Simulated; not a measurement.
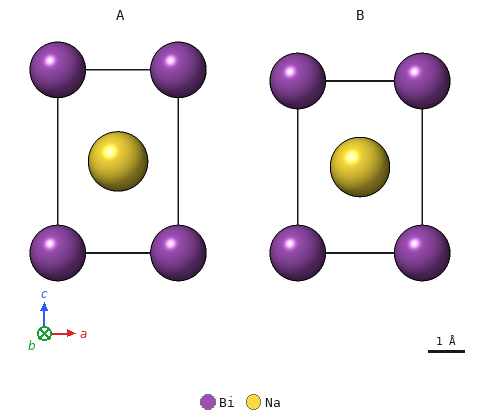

Two geometries of solid NaBi (built on the NaBi-type type), drawn at one scale. One is the start of a relaxation, the other its converged end. Style: spheres-only. Shown: the cell of the calculation, along the b axis.

Theory: DFT PBE, spin-orbit coupling, plane waves, PAW. (plane-wave cutoff 420 eV; k-point mesh 10 × 10 × 8; occupations gaussian; smearing width 0.05 eV; spin-orbit; cell relaxed at fixed volume; force threshold 0.02 eV/Å; at most 40 steps)

Which of the two is the end point?

Structure B is the relaxed one. The energy falls by 23.2 meV per atom in 2 accepted moves (3 points after the start). All forces vanish by symmetry, so only the cell relaxes. The pressure goes from 0.90 to 0.34 GPa. At 1 point the geometry stayed and the basis and grid were re-selected for the new cell (energy shift of less than 0.05 meV per atom at most each time). No atom moves by more than 0.005 Å relative to the cell. The drawn cell changes at constant volume: a = b 3.382 → 3.490 Å (+3.2 %), c 5.135 → 4.822 Å (−6.1 %). Among the contacts that change: Bi–Bi 3.382 → 3.490 Å, Na–Na 3.382 → 3.490 Å, Bi–Na 3.509 → 3.450 Å. The space group stays P4/mmm (No. 123). Cost: 34 s on 4 threads of Arm Neoverse V2 (shared host), peak memory 0.69 GiB.
